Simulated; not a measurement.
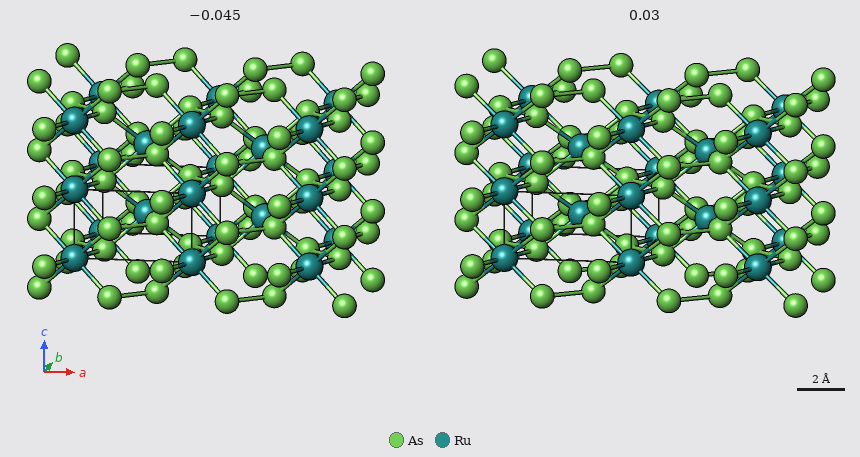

Solid As2Ru (set up in Pnnm), under uniaxial strain along a (b, c and atoms relaxed), with energies (extrapolated to zero smearing) counted from the relaxed crystal, which is the row at zero. The picture shows the first and the last member. A ball-and-stick model of the cell of the calculation, repeated 2 × 1 × 2 with one cell outlined, seen slightly off an axis.

Computed with an electronic-structure code: DFT LDA, scalar-relativistic, plane waves, PAW. (plane-wave cutoff 420 eV; k-point mesh 8 × 6 × 12; occupations gaussian; smearing width 0.02 eV; no spin polarisation; force threshold 0.008 eV/Å)

```csv
strain,energy (meV/atom),a (Å),b (Å),c (Å),band gap (eV)
−0.045,27.95,5.150,6.200,3.004,0.27
−0.03,12.33,5.230,6.175,2.984,0.33
−0.015,?,?,?,?,?
0.0,0.00,5.392,6.127,2.950,0.42
0.015,3.03,5.473,6.106,2.935,0.40
0.03,11.93,5.554,6.084,2.921,0.32
```

**One row is withheld. What does the calculation give there?**

A parabola through three neighbouring rows (−0.045, −0.03, 0.0) gives, with Lagrange weights, (−0.3333)(27.95) + (1.0000)(12.33) + (0.3333)(0.00) = 3.01 meV/atom. The calculation gives 3.05 meV/atom (a = 5.311 Å, b = 6.151 Å, c = 2.966 Å). The estimate is 0.04 meV/atom too low. For the gap a parabola through the rows −0.045, −0.03, 0.0 gives 0.38 eV, and the calculation 0.38 eV (semilocal gaps, lower than measured ones as a rule). From the first member to the last: As–As 2.426 → 2.515 Å, As–Ru 2.428 → 2.471 Å, As–Ru 2.412 → 2.425 Å.

The whole series:

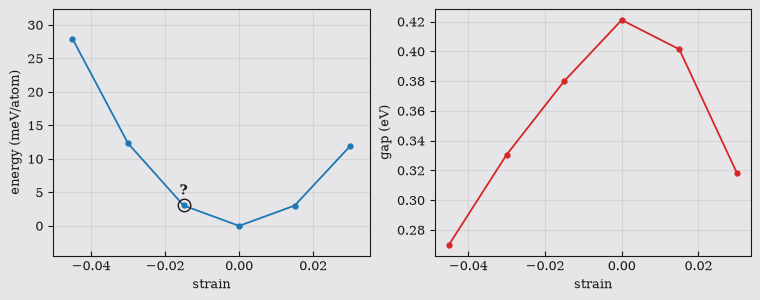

Whether another phase lies lower wasn't checked.

Wall-clock times with 6 atoms in the input, where recorded: LDA single point, 47 s on one thread of Arm Neoverse V1; LDA cell relaxation (5 runs), 2.9 to 3.7 min each on one thread of Arm Neoverse V2. Launch command: `dft run input.yaml --threads 1 --pin off --max-ram 2560MiB --backend cpu --events-out ev --progress --plain --runs-dir out`. Each time covers all that its run computed. The hosts were shared, so the times are rough. The program was a development build.
